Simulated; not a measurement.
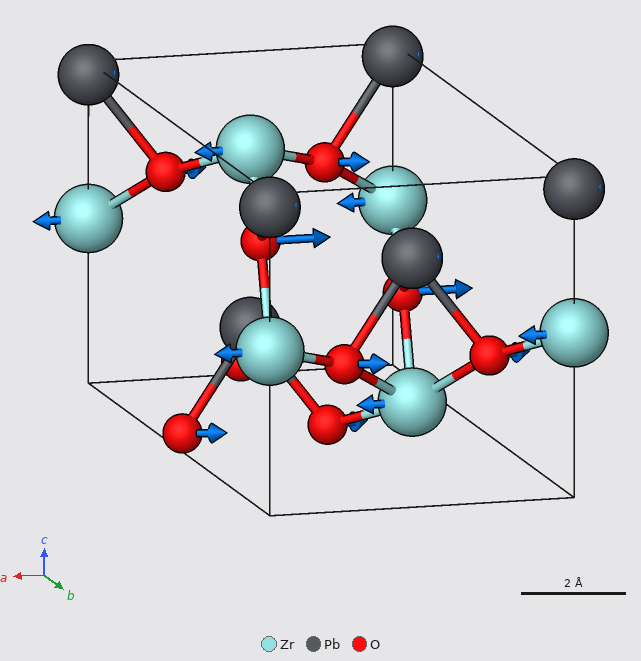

One vibrational mode of crystalline ZrPbO₃ at the zone centre. The blue arrows are the displacements of the atoms (eigenvector over the root of the mass), of arbitrary overall length and sign. Style: ball-and-stick. Shown: the conventional cell (3 times the calculation's cell), from a free direction. Lengths and directions refer to the drawn axes.

All numbers below come from an electronic-structure code, DFT PBE, scalar-relativistic, plane waves, PAW. Set-up: plane-wave cutoff 420 eV; k-point mesh 6 × 6 × 6; occupations fixed; no spin polarisation.

Frequencies are those without the non-analytic (LO–TO) term.

Question: Describe the mode and give its frequency.

Answer: This is the E mode (doubly degenerate; one member of the set is drawn) at 25.7 meV, optical level 4 of 8, counted from below, infrared- and Raman-active by symmetry. The kinetic energy is shared as O 52 %, Zr 46 %, Pb 2 %. Its infrared intensity is 55 (D/Å)²/amu for the set.

Timing: the PBE phonon run behind this took 15 min of wall time on one thread of Arm Neoverse V2, with a peak memory of 1.3 GiB. The host was shared with other jobs. The program was a development build.
